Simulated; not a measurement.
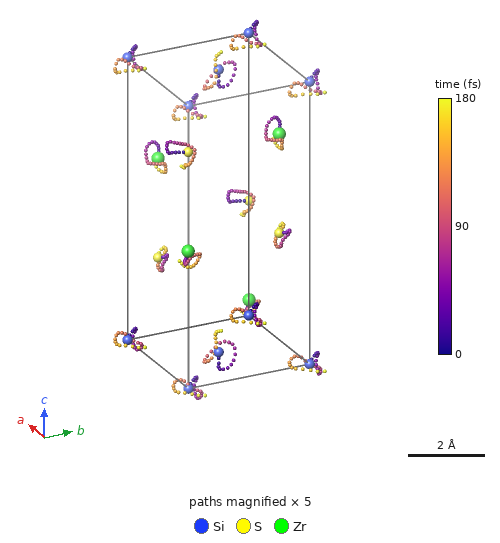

A Born-Oppenheimer molecular dynamics run of a 6-atom cell of ZrSiS (set up in P4/nmm), 180 fs long. Dots mark each atom's position at evenly spaced times, coloured by time; spheres stand at the starting positions. The excursions are magnified 5 times. Seen from a free direction in the simulation cell.

Method: DFT, PAW plane waves, PBE. Run with plane-wave cutoff 420 eV; k-point mesh 4 × 4 × 2; Fermi-Dirac smearing 0.1 eV; Langevin thermostat and barostat (NPT); set temperature 300 K; time step 3 fs; target pressure 0 GPa.

### Describe the motion.

In the second half of the run the atoms are, in the root-mean-square, this far from where they began (common drift taken out): Si 0.09 Å, S 0.07 Å, Zr 0.06 Å. The run lasts only 180 fs, too short to tell vibration from diffusion.

The run behind this (6 atoms in its input) took 1.8 min on 2 threads of Arm Neoverse V2. The host was shared, and the program was a development build.
